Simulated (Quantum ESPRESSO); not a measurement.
Projected density-of-states run of Os (part 2 of 2)

Os (P-1, 2 atoms in the cell); Kohn-Sham DFT of a periodic cell, SOGGA, spin-orbit coupling, PseudoDojo 0.4 FR PBE stringent, no spin polarisation (Quantum ESPRESSO 7.5); cutoff 1006.82 eV, 4×4×2 k-mesh, methfessel-paxton of 0.136 eV. The structure derives from an entry of the Crystallography Open Database.

Geometry of the input (Å; fractional positions):
```
2.7384  0.0216  -0.0181
-1.3505  2.3806  0.0002
-0.0286  -0.0162  4.2709
Os 0.6667  0.3333  0.7500
Os 0.3333  0.6667  0.2500
```

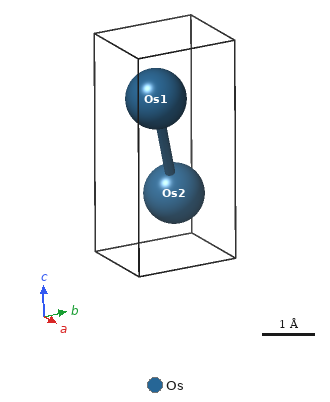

The structure (ball-and-stick view of the cell of the calculation, seen slightly off an axis; atoms are numbered from 1 in the order of the input).

**The program's output, continued**
```
   -60.0230 -60.0230 -60.0191 -60.0191 -28.5198 -28.5198 -28.5116 -28.5116
   -16.7897 -16.7897 -16.5728 -16.5728 -16.2779 -16.2779 -16.0606 -16.0606
    19.5688  19.5688  19.6916  19.6916  21.5092  21.5092  21.6145  21.6145
    22.5212  22.5212  22.6041  22.6041  24.2792  24.2792  24.7302  24.7302
    28.4778  28.4778  28.5570  28.5570  31.0376  31.0376  31.0827  31.0827
    36.9536  36.9536  37.2979  37.2979  39.8564  39.8564  40.0978  40.0978

          k = 0.2512-0.1451 0.0011 (  2037 PWs)   bands (ev):

   -60.0951 -60.0951 -60.0006 -60.0006 -28.5586 -28.5586 -28.3232 -28.3232
   -16.7491 -16.7491 -16.2911 -16.2911 -16.1668 -16.1668 -15.8637 -15.8637
    17.3066  17.3066  19.5974  19.5974  21.4909  21.4909  21.7052  21.7052
    22.8466  22.8466  23.4675  23.4675  24.2021  24.2021  25.0266  25.0266
    25.7071  25.7071  25.9661  25.9661  28.6730  28.6730  33.7968  33.7968
    35.0239  35.0239  40.0155  40.0155  41.5064  41.5064  42.1093  42.1093

          k = 0.2491-0.1463-0.3195 (  2032 PWs)   bands (ev):

   -60.0495 -60.0495 -60.0465 -60.0465 -28.4445 -28.4445 -28.4388 -28.4388
   -16.4939 -16.4939 -16.4797 -16.4797 -16.0603 -16.0603 -16.0487 -16.0487
    18.9920  18.9920  19.0274  19.0274  21.2862  21.2862  21.3024  21.3024
    22.8985  22.8985  22.9798  22.9798  24.1601  24.1601  24.1912  24.1912
    27.0174  27.0174  27.0608  27.0608  28.1316  28.1316  28.2345  28.2345
    40.1338  40.1338  40.2055  40.2055  42.5292  42.5292  42.6171  42.6172

          k =-0.4978-0.2824-0.0044 (  2026 PWs)   bands (ev):

   -60.0455 -60.0455 -60.0017 -60.0017 -28.5590 -28.5590 -28.4592 -28.4592
   -16.6399 -16.6399 -16.6235 -16.6235 -16.4088 -16.4088 -15.9917 -15.9917
    18.8678  18.8678  19.0563  19.0563  19.6479  19.6479  22.4241  22.4241
    22.9936  22.9936  23.6108  23.6108  24.4226  24.4226  28.1317  28.1317
    28.5576  28.5576  29.2108  29.2108  30.6565  30.6565  31.7581  31.7581
    34.9453  34.9453  37.2878  37.2878  38.4648  38.4648  38.6060  38.6060

          k =-0.4999-0.2836-0.3250 (  2038 PWs)   bands (ev):

   -60.0276 -60.0276 -60.0196 -60.0196 -28.5191 -28.5191 -28.5040 -28.5040
   -16.7445 -16.7445 -16.7248 -16.7248 -16.1052 -16.1052 -16.0681 -16.0681
    18.5984  18.5984  18.6304  18.6304  20.7839  20.7839  20.8544  20.8544
    24.8216  24.8216  24.8697  24.8697  25.7922  25.7922  25.9340  25.9340
    28.4041  28.4041  28.4877  28.4877  29.5098  29.5098  29.5269  29.5269
    35.0144  35.0144  35.2782  35.2782  41.8151  41.8151  42.2015  42.2015

          k =-0.5001 0.0039-0.0033 (  2041 PWs)   bands (ev):

   -60.0421 -60.0421 -60.0003 -60.0003 -28.5632 -28.5632 -28.4631 -28.4631
   -16.6269 -16.6269 -16.5515 -16.5515 -16.4260 -16.4260 -16.1159 -16.1159
    19.7855  19.7855  19.8616  19.8616  20.6006  20.6006  20.9131  20.9131
    22.2355  22.2355  23.4276  23.4276  24.2708  24.2708  26.6565  26.6565
    28.2789  28.2789  28.6057  28.6057  30.1391  30.1391  33.5235  33.5235
    34.9735  34.9735  36.3518  36.3518  39.0654  39.0654  41.2595  41.2595

          k =-0.5022 0.0027-0.3240 (  2020 PWs)   bands (ev):

   -60.0244 -60.0244 -60.0180 -60.0180 -28.5218 -28.5218 -28.5092 -28.5092
   -16.7895 -16.7895 -16.5721 -16.5721 -16.2781 -16.2781 -16.0596 -16.0596
    19.5733  19.5733  19.6896  19.6896  21.5066  21.5066  21.6201  21.6201
    22.5161  22.5161  22.6049  22.6049  24.2789  24.2789  24.7330  24.7330
    28.4911  28.4911  28.5344  28.5344  31.0146  31.0146  31.0955  31.0955
    37.0005  37.0005  37.2450  37.2450  39.8973  39.8973  40.0670  40.0670

          k =-0.4933-0.8550-0.0065 (  2038 PWs)   bands (ev):

   -60.0381 -60.0381 -59.9994 -59.9994 -28.5639 -28.5639 -28.4743 -28.4743
   -16.6434 -16.6434 -16.6273 -16.6273 -16.4424 -16.4424 -16.0307 -16.0307
    18.8571  18.8571  19.0761  19.0761  19.6310  19.6310  22.2189  22.2189
    23.1206  23.1206  23.6621  23.6621  24.5846  24.5846  28.2335  28.2335
    28.6143  28.6143  29.1854  29.1854  30.7802  30.7802  31.9232  31.9232
    35.1235  35.1235  37.0288  37.0288  38.5970  38.5970  38.6011  38.6011

          k =-0.4954-0.8562-0.3272 (  2042 PWs)   bands (ev):

   -60.0208 -60.0208 -60.0167 -60.0167 -28.5254 -28.5254 -28.5177 -28.5177
   -16.7521 -16.7521 -16.7423 -16.7423 -16.1234 -16.1234 -16.1043 -16.1043
    18.6300  18.6300  18.6477  18.6477  20.8200  20.8200  20.8579  20.8579
    24.6715  24.6715  24.7000  24.7000  25.9253  25.9253  25.9953  25.9953
    28.5181  28.5181  28.5623  28.5623  29.5885  29.5885  29.6013  29.6013
    35.3185  35.3185  35.4514  35.4514  41.9011  41.9011  42.0423  42.0423

     the Fermi energy is    26.0171 ev

!    total energy              =    -404.57148114 Ry
     estimated scf accuracy    <          3.5E-10 Ry
     smearing contrib. (-TS)   =      -0.00031156 Ry
     internal energy E=F+TS    =    -404.57116958 Ry

     The total energy is F=E-TS. E is the sum of the following terms:
     one-electron contribution =     -42.96910791 Ry
     hartree contribution      =      44.96408739 Ry
     xc contribution           =     -81.88004051 Ry
     ewald contribution        =    -324.68610854 Ry

     convergence has been achieved in   8 iterations

     Forces acting on atoms (cartesian axes, Ry/au):

     atom    1 type  1   force =    -0.00233209    0.00157817   -0.00033654
     atom    2 type  1   force =     0.00233209   -0.00157817    0.00033654

     Total force =     0.004011     Total SCF correction =     0.000009

     Computing stress (Cartesian axis) and pressure

          total   stress  (Ry/bohr**3)                   (kbar)     P=      -77.67
  -0.00043445  -0.00018617   0.00025840          -63.91      -27.39       38.01
  -0.00018617  -0.00061704   0.00017311          -27.39      -90.77       25.47
   0.00025840   0.00017311  -0.00053239           38.01       25.47      -78.32

=------------------------------------------------------------------------------=
   JOB DONE.
=------------------------------------------------------------------------------=
```

**File pp_density.out**
```
This program is part of the open-source Quantum ESPRESSO suite
     for quantum simulation of materials; please cite
         "P. Giannozzi et al., J. Phys.:Condens. Matter 21 395502 (2009);
         "P. Giannozzi et al., J. Phys.:Condens. Matter 29 465901 (2017);
         "P. Giannozzi et al., J. Chem. Phys. 152 154105 (2020);
          URL
     in publications or presentations arising from this work. More details at

     ./tmp/pwscf.save/

     WARNING: libxc functional with ID  130 depends
      on external parameters: check the user_guide of
      QE if you need to modify them or to check their
      default values.

     IMPORTANT: XC functional enforced from input :
     Exchange-correlation= XC-000I-000I-150L-130L-000I-000I
                           (   0   0 150 130   0   0   0)
     Any further DFT definition will be discarded
     Please, verify this is what you really want

     G-vector sticks info
     --------------------
     sticks:   dense  smooth     PW     G-vecs:    dense   smooth      PW
     Sum         555     555    187                16235    16235    3033

     Using Slab Decomposition

     Calling punch_plot, plot_num =   0
     Writing data to file  density.dat
     Reading data from file  density.dat

     Writing data to be plotted to file density.cube
     Plot Type: 3D                     Output format: Gaussian cube

=------------------------------------------------------------------------------=
   JOB DONE.
=------------------------------------------------------------------------------=
```

**File pp_potential.out**
```
This program is part of the open-source Quantum ESPRESSO suite
     for quantum simulation of materials; please cite
         "P. Giannozzi et al., J. Phys.:Condens. Matter 21 395502 (2009);
         "P. Giannozzi et al., J. Phys.:Condens. Matter 29 465901 (2017);
         "P. Giannozzi et al., J. Chem. Phys. 152 154105 (2020);
          URL
     in publications or presentations arising from this work. More details at

     ./tmp/pwscf.save/

     WARNING: libxc functional with ID  130 depends
      on external parameters: check the user_guide of
      QE if you need to modify them or to check their
      default values.

     IMPORTANT: XC functional enforced from input :
     Exchange-correlation= XC-000I-000I-150L-130L-000I-000I
                           (   0   0 150 130   0   0   0)
     Any further DFT definition will be discarded
     Please, verify this is what you really want

     G-vector sticks info
     --------------------
     sticks:   dense  smooth     PW     G-vecs:    dense   smooth      PW
     Sum         555     555    187                16235    16235    3033

     Using Slab Decomposition

     Calling punch_plot, plot_num =  11
     Writing data to file  potential.dat
     Reading data from file  potential.dat

     Writing data to be plotted to file potential.cube
     Plot Type: 3D                     Output format: Gaussian cube

=------------------------------------------------------------------------------=
   JOB DONE.
=------------------------------------------------------------------------------=
```

**File projwfc.out**
```
This program is part of the open-source Quantum ESPRESSO suite
     for quantum simulation of materials; please cite
         "P. Giannozzi et al., J. Phys.:Condens. Matter 21 395502 (2009);
         "P. Giannozzi et al., J. Phys.:Condens. Matter 29 465901 (2017);
         "P. Giannozzi et al., J. Chem. Phys. 152 154105 (2020);
          URL
     in publications or presentations arising from this work. More details at

     ./tmp/pwscf.save/

     WARNING: libxc functional with ID  130 depends
      on external parameters: check the user_guide of
      QE if you need to modify them or to check their
      default values.

     IMPORTANT: XC functional enforced from input :
     Exchange-correlation= XC-000I-000I-150L-130L-000I-000I
                           (   0   0 150 130   0   0   0)
     Any further DFT definition will be discarded
     Please, verify this is what you really want

     G-vector sticks info
     --------------------
     sticks:   dense  smooth     PW     G-vecs:    dense   smooth      PW
     Sum         555     555    181                16235    16235    2985

     Using Slab Decomposition

     Optimized tetrahedron method (read from file)
     [opt_tetra]  Optimized tetrahedron method is used.

     Calling projwave ....

  Problem Sizes
  natomwfc =           40
  nbnd     =           48
  nkstot   =           56
  npwx     =         2049
  nkb      =          124

     Atomic states used for projection
     (read from pseudopotential files):

     state #   1: atom   1 (Os ), wfc  1 (l=0 j=0.5 m_j=-0.5)
     state #   2: atom   1 (Os ), wfc  1 (l=0 j=0.5 m_j= 0.5)
     state #   3: atom   1 (Os ), wfc  2 (l=1 j=1.5 m_j=-1.5)
     state #   4: atom   1 (Os ), wfc  2 (l=1 j=1.5 m_j=-0.5)
     state #   5: atom   1 (Os ), wfc  2 (l=1 j=1.5 m_j= 0.5)
     state #   6: atom   1 (Os ), wfc  2 (l=1 j=1.5 m_j= 1.5)
     state #   7: atom   1 (Os ), wfc  3 (l=1 j=0.5 m_j=-0.5)
     state #   8: atom   1 (Os ), wfc  3 (l=1 j=0.5 m_j= 0.5)
     state #   9: atom   1 (Os ), wfc  4 (l=2 j=2.5 m_j=-2.5)
     state #  10: atom   1 (Os ), wfc  4 (l=2 j=2.5 m_j=-1.5)
     state #  11: atom   1 (Os ), wfc  4 (l=2 j=2.5 m_j=-0.5)
     state #  12: atom   1 (Os ), wfc  4 (l=2 j=2.5 m_j= 0.5)
     state #  13: atom   1 (Os ), wfc  4 (l=2 j=2.5 m_j= 1.5)
     state #  14: atom   1 (Os ), wfc  4 (l=2 j=2.5 m_j= 2.5)
     state #  15: atom   1 (Os ), wfc  5 (l=2 j=1.5 m_j=-1.5)
     state #  16: atom   1 (Os ), wfc  5 (l=2 j=1.5 m_j=-0.5)
     state #  17: atom   1 (Os ), wfc  5 (l=2 j=1.5 m_j= 0.5)
     state #  18: atom   1 (Os ), wfc  5 (l=2 j=1.5 m_j= 1.5)
     state #  19: atom   1 (Os ), wfc  6 (l=0 j=0.5 m_j=-0.5)
     state #  20: atom   1 (Os ), wfc  6 (l=0 j=0.5 m_j= 0.5)
     state #  21: atom   2 (Os ), wfc  1 (l=0 j=0.5 m_j=-0.5)
     state #  22: atom   2 (Os ), wfc  1 (l=0 j=0.5 m_j= 0.5)
     state #  23: atom   2 (Os ), wfc  2 (l=1 j=1.5 m_j=-1.5)
     state #  24: atom   2 (Os ), wfc  2 (l=1 j=1.5 m_j=-0.5)
     state #  25: atom   2 (Os ), wfc  2 (l=1 j=1.5 m_j= 0.5)
     state #  26: atom   2 (Os ), wfc  2 (l=1 j=1.5 m_j= 1.5)
     state #  27: atom   2 (Os ), wfc  3 (l=1 j=0.5 m_j=-0.5)
     state #  28: atom   2 (Os ), wfc  3 (l=1 j=0.5 m_j= 0.5)
     state #  29: atom   2 (Os ), wfc  4 (l=2 j=2.5 m_j=-2.5)
     state #  30: atom   2 (Os ), wfc  4 (l=2 j=2.5 m_j=-1.5)
     state #  31: atom   2 (Os ), wfc  4 (l=2 j=2.5 m_j=-0.5)
     state #  32: atom   2 (Os ), wfc  4 (l=2 j=2.5 m_j= 0.5)
     state #  33: atom   2 (Os ), wfc  4 (l=2 j=2.5 m_j= 1.5)
     state #  34: atom   2 (Os ), wfc  4 (l=2 j=2.5 m_j= 2.5)
     state #  35: atom   2 (Os ), wfc  5 (l=2 j=1.5 m_j=-1.5)
     state #  36: atom   2 (Os ), wfc  5 (l=2 j=1.5 m_j=-0.5)
     state #  37: atom   2 (Os ), wfc  5 (l=2 j=1.5 m_j= 0.5)
     state #  38: atom   2 (Os ), wfc  5 (l=2 j=1.5 m_j= 1.5)
     state #  39: atom   2 (Os ), wfc  6 (l=0 j=0.5 m_j=-0.5)
     state #  40: atom   2 (Os ), wfc  6 (l=0 j=0.5 m_j= 0.5)

[... projections at each k point ...]
Lowdin Charges:

     Atom #   1: total charge =  15.7952, s =  2.9340,
     Atom #   1: total charge =  15.7952, p =  5.9959,
     Atom #   1: total charge =  15.7952, d =  6.8653,
     Atom #   2: total charge =  15.7952, s =  2.9340,
     Atom #   2: total charge =  15.7952, p =  5.9959,
     Atom #   2: total charge =  15.7952, d =  6.8653,
     Spilling Parameter:   0.0128

=------------------------------------------------------------------------------=
   JOB DONE.
=------------------------------------------------------------------------------=
```

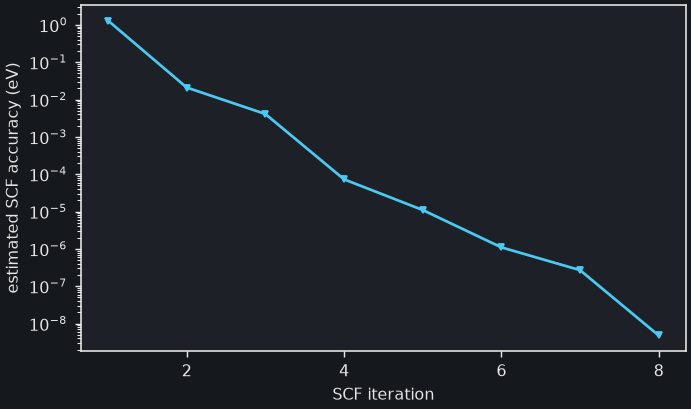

Convergence of the self-consistent field: estimated SCF accuracy against the iteration. The field takes 8 iterations in all.

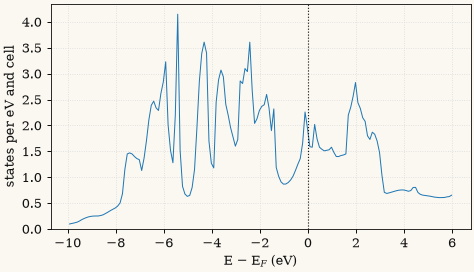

Density of states from the levels on the mesh of the run, whose fine structure reflects that mesh, with energies from the Fermi level of the run. At the top of the window the curve may fall because the computed bands end.

**Summary**

| quantity | value |
| --- | --- |
| outcome | converged |
| space group (tolerance 0.01 Å) | P-1 (2) |
| electrons treated | 32 |
| free energy | −5504.4754 eV |
| Fermi energy | 26.017 eV |
| gap on the k-point mesh | none (metallic) |
| pressure | −7.77 GPa |
| largest force (length of the vector) | 0.073 eV/Å |
| hardware | 1 thread of Arm Neoverse V2, 24 GiB of memory available, shared host |
| wall time | 2.5 min |
| peak memory | 0.21 GiB |

The record of the run, not the program, notes: potentials made for another functional; SOGGA exchange with the correlation of PBE. Points of doubt noted for this run: coarse mesh; potentials made for another functional; sogga exchange with the correlation of pbe. The k-point mesh is coarse for a cell of this size, so the results may not be converged.
